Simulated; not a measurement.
# Ti3AlC: a changed input and its effect

System: Ti3AlC (Pm-3m, 5 atoms in the cell).
Method of run A: DFT PBE, scalar-relativistic, plane waves, PAW, no spin polarisation.

The structure comes from a database or a generator, so it may or may not be a known phase. Text and figures count atoms from 1; the logs count them from 0 in places.

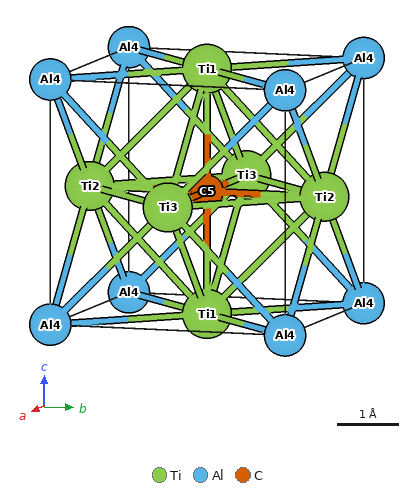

Fig. 1: The structure (ball-and-stick view of the cell of the calculation, seen at an oblique angle; atoms are numbered from 1 in the order of the input). Near neighbours in the crystal (not all of them lie inside the picture): Ti has 4 Al at 2.89 Å, 2 C at 2.05 Å and 8 Ti at 2.89 Å; Al has 12 Ti at 2.89 Å; C has 6 Ti at 2.05 Å.

## Input, run A
```yaml
crystal:
  lattice:
    - [4.0935209619, 0.0, 0.0]
    - [0.0, 4.0935209619, 0.0]
    - [0.0, 0.0, 4.0935209619]
  atoms:
    - { symbol: Ti, position: [0.5, 0.5, 0.0] }
    - { symbol: Ti, position: [0.5, 0.0, 0.5] }
    - { symbol: Ti, position: [0.0, 0.5, 0.5] }
    - { symbol: Al, position: [0.0, 0.0, 0.0] }
    - { symbol: C, position: [0.5, 0.5, 0.5] }
basis:
  ecutwfc: 420
kpoints:
  mp_grid: { grid: [10, 10, 10] }
hamiltonian:
  xc: pbe
scf:
  occupations: { method: gaussian, width: 0.1 }
output:
  forces: true
  stress: true
  eigenvalues: true
  write_density: true
  write_potential: true
  elf: true
  volumetric_format: npy
```

Launched with:
```bash
dft run input.yaml --threads 1 --pin off --max-ram 2560MiB --backend cpu --events-out ev --progress --plain --runs-dir out
```

Hardware: 1 thread of Arm Neoverse V2, 240 GiB of memory available, shared host.

## Output, shortened to warnings, some set-up lines, iterations and results (run A)
```
Basis set: ecut = 420 eV, 1357 PW (Γ), exchange–correlation on 60×60×60 points (8 copies of the dense FFT grid, shifted against one another)
Symmetry: 48 space group operations
k-points: 56 of 1000
Initial density: superposition of atomic densities (neutral atoms: chi_scale 0, normalization atom), corrected by the library's trained network
[...]
SCF iter   1: F=—  HF=-8290.346822 eV  |F-HF|=—  |Δ(HF+E_count)|=         —  Δρ=7.06e-3  dr2=5.27e-2  ethr=1.77e-3  ⟨swp⟩=4.8  Hψ=6291  notcnv=0
SCF iter   2: F=—  HF=-8290.336327 eV  |F-HF|=—  |Δ(HF+E_count)|=   1.05e-2  Δρ=2.42e-3  dr2=7.22e-3  ethr=1.23e-4  ⟨swp⟩=2.0  Hψ=2150  notcnv=0
SCF iter   3: F=—  HF=-8290.334836 eV  |F-HF|=—  |Δ(HF+E_count)|=   1.49e-3  Δρ=6.93e-4  dr2=5.56e-4  ethr=1.68e-5  ⟨swp⟩=2.0  Hψ=1841  notcnv=0  defer=3
SCF iter   4: F=—  HF=-8290.334716 eV  |F-HF|=—  |Δ(HF+E_count)|=   1.20e-4  Δρ=2.38e-4  dr2=5.83e-5  ethr=1.29e-6  ⟨swp⟩=2.0  Hψ=1879  notcnv=0  defer=3
SCF iter   5: F=—  HF=-8290.334546 eV  |F-HF|=—  |Δ(HF+E_count)|=   1.70e-4  Δρ=4.76e-5  dr2=1.44e-6  ethr=1.36e-7  ⟨swp⟩=2.0  Hψ=1969  notcnv=0  defer=3
SCF iter   6: F=-8290.334545 eV  HF=-8290.334545 eV  |F-HF|=4.89e-8  |Δ(HF+E_count)|=   2.33e-7  Δρ=9.34e-6  dr2=7.46e-8  ethr=2.33e-10  ⟨swp⟩=8.5  Hψ=9267  notcnv=0
SCF 1 converged in 6 iterations: F = -8290.334545 eV  dr2 = 7.46e-8
SCF converged after 6 iterations
Free energy (F): -8290.334545 eV
Harris-Foulkes:  -8290.334545 eV  (|F-HF|=4.89e-8)
Internal energy: -8290.321999 eV  (E = F + TS)
E sigma→0 (E₀):  -8290.328272 eV
Entropy (-TS):   -0.012547 eV (-2.509 meV/atom)
Fermi energy:    13.201625 eV
--- Per-component energies (eV) ---
  E_band       = -438.322614
  E_kinetic    = 939.528591
  E_local      = -2997.165118  (includes V_loc(G=0)·N_el)
  E_nonlocal   = 59.737813
  E_hartree    = 1271.645057
  E_xc         = -385.028234
  E_vxc        = -460.893994  (∫ρ·V_xc dr)
  E_paw        = -3709.489085  (= ΣΔE_a)
  E_vpaw       = -522.823932  (= ΣTr[D̂ρ^β])
  E_aug_tail   = 0.000319  (compensation charges beyond the density's cutoff)
  E_ewald      = -3469.551342
  E_smearing   = -0.012547  (= −TS)
  E_closure    = 0.000000  (closes the sum)
  Σ components = -8290.334545   (vs F -8290.334545, Δ=0.00e0)
--- Forces (eV/Å), atoms counted from 1 ---
  atom   1  Ti     0.00000000     0.00000000     0.00000000
  atom   2  Ti     0.00000000    -0.00000000    -0.00000000
  atom   3  Ti     0.00000000    -0.00000000    -0.00000000
  atom   4  Al    -0.00000000     0.00000000    -0.00000000
  atom   5  C      0.00000000     0.00000000    -0.00000000
  max |Σ_I F_I| component: 5.42e-29 eV/Å
--- Stress (GPa, compression-positive) ---
       10.718558       0.000000       0.000000
       -0.000000      10.718558      -0.000000
        0.000000      -0.000000      10.718558
  P = ⅓ Tr σ = 10.7186 GPa (107.186 kbar)
```

The input of run B differs as follows (lines with − go, lines with + come):
```diff
-    - [4.0935209619, 0.0, 0.0]
-    - [0.0, 4.0935209619, 0.0]
-    - [0.0, 0.0, 4.0935209619]
+    - [4.0045030136, 0.0, 0.0]
+    - [0.0, 4.0045030136, 0.0]
+    - [0.0, 0.0, 4.0045030136]
```

Predict how the results change.

With the same functional and potentials, run B lies 96.3 meV per atom higher. The pressure goes from 10.72 to 25.24 GPa. The volume per atom goes from 13.72 to 12.84 Å³. The cell is scaled evenly with the atoms at fixed fractional positions, so −ΔP/Δ ln V estimates the bulk modulus midway between the two volumes: about 220 GPa. The number of SCF iterations is the same. The plane waves at Γ go from 1357 to 1237.

## Output, shortened to warnings, some set-up lines, iterations and results (run B)
```
Basis set: ecut = 420 eV, 1237 PW (Γ), exchange–correlation on 54×54×54 points (8 copies of the dense FFT grid, shifted against one another)
Symmetry: 48 space group operations
k-points: 56 of 1000
Initial density: superposition of atomic densities (neutral atoms: chi_scale 0, normalization atom), corrected by the library's trained network
[...]
SCF iter   1: F=—  HF=-8289.866151 eV  |F-HF|=—  |Δ(HF+E_count)|=         —  Δρ=7.61e-3  dr2=5.59e-2  ethr=1.77e-3  ⟨swp⟩=5.0  Hψ=6362  notcnv=0
SCF iter   2: F=—  HF=-8289.855031 eV  |F-HF|=—  |Δ(HF+E_count)|=   1.11e-2  Δρ=2.66e-3  dr2=7.95e-3  ethr=1.30e-4  ⟨swp⟩=2.0  Hψ=2158  notcnv=0
SCF iter   3: F=—  HF=-8289.853339 eV  |F-HF|=—  |Δ(HF+E_count)|=   1.69e-3  Δρ=6.50e-4  dr2=4.36e-4  ethr=1.85e-5  ⟨swp⟩=2.0  Hψ=1875  notcnv=0  defer=2
SCF iter   4: F=—  HF=-8289.853253 eV  |F-HF|=—  |Δ(HF+E_count)|=   8.57e-5  Δρ=2.38e-4  dr2=4.92e-5  ethr=1.01e-6  ⟨swp⟩=2.0  Hψ=1900  notcnv=0  defer=2
SCF iter   5: F=—  HF=-8289.853292 eV  |F-HF|=—  |Δ(HF+E_count)|=   3.84e-5  Δρ=4.35e-5  dr2=1.03e-6  ethr=1.14e-7  ⟨swp⟩=2.0  Hψ=1998  notcnv=0  defer=2
SCF iter   6: F=-8289.853292 eV  HF=-8289.853292 eV  |F-HF|=2.42e-8  |Δ(HF+E_count)|=   2.41e-7  Δρ=7.22e-6  dr2=3.90e-8  ethr=2.33e-10  ⟨swp⟩=11.2  Hψ=9524  notcnv=0
SCF 1 converged in 6 iterations: F = -8289.853292 eV  dr2 = 3.90e-8
SCF converged after 6 iterations
Free energy (F): -8289.853292 eV
Harris-Foulkes:  -8289.853292 eV  (|F-HF|=2.42e-8)
Internal energy: -8289.842041 eV  (E = F + TS)
E sigma→0 (E₀):  -8289.847666 eV
Entropy (-TS):   -0.011251 eV (-2.250 meV/atom)
Fermi energy:    14.212080 eV
--- Per-component energies (eV) ---
  E_band       = -393.133668
  E_kinetic    = 949.194728
  E_local      = -2895.041283  (includes V_loc(G=0)·N_el)
  E_nonlocal   = 60.696866
  E_hartree    = 1240.791017
  E_xc         = -388.006996
  E_vxc        = -464.880177  (∫ρ·V_xc dr)
  E_paw        = -3710.799191  (= ΣΔE_a)
  E_vpaw       = -524.689129  (= ΣTr[D̂ρ^β])
  E_aug_tail   = 0.000420  (compensation charges beyond the density's cutoff)
  E_ewald      = -3546.677602
  E_smearing   = -0.011251  (= −TS)
  E_closure    = 0.000000  (closes the sum)
  Σ components = -8289.853292   (vs F -8289.853292, Δ=0.00e0)
--- Forces (eV/Å), atoms counted from 1 ---
  atom   1  Ti     0.00000000    -0.00000000     0.00000000
  atom   2  Ti     0.00000000    -0.00000000     0.00000000
  atom   3  Ti     0.00000000     0.00000000    -0.00000000
  atom   4  Al    -0.00000000     0.00000000    -0.00000000
  atom   5  C      0.00000000    -0.00000000     0.00000000
  max |Σ_I F_I| component: 4.46e-29 eV/Å
--- Stress (GPa, compression-positive) ---
       25.240864      -0.000000       0.000000
        0.000000      25.240864       0.000000
        0.000000       0.000000      25.240864
  P = ⅓ Tr σ = 25.2409 GPa (252.409 kbar)
```

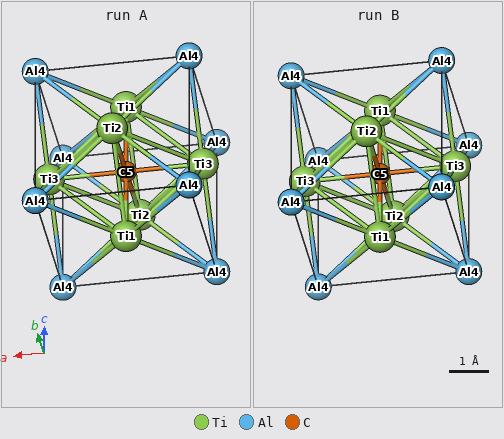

Fig. 2: The two input geometries at one scale (ball-and-stick view of the cell of the calculation, seen at an oblique angle). The atoms keep their places relative to the cell (all moves are under 0.005 Å). The drawn cell changes as follows: a = b = c 4.094 → 4.005 Å (−2.2 %); the volume changes by −6.4 %. Among the contacts that change: Ti1–Al4 2.895 → 2.832 Å, Ti1–Ti2 2.895 → 2.832 Å, Ti1–C5 2.047 → 2.002 Å.

## The two runs side by side

```tsv
quantity	run A	run B
outcome	converged	converged
free energy per atom (eV)	−1658.0669	−1657.9707
energy per atom, smearing taken to zero (eV)	−1658.0657	−1657.9695
gap on the mesh (eV)	0.00	0.00
pressure (GPa)	10.72	25.24
volume per atom (Å³)	13.72	12.84
largest force (eV/Å)	0.000	0.000
SCF iterations	6	6
irreducible k-points	56	56
plane waves at Γ	1357	1237
wall time (shared host)	8.6 s	7.2 s
```

For run A: The cell is under a pressure of 10.7 GPa at this level, so it is not at its volume of zero pressure. For run B: The cell is under a pressure of 25 GPa at this level, so it is not at its volume of zero pressure.
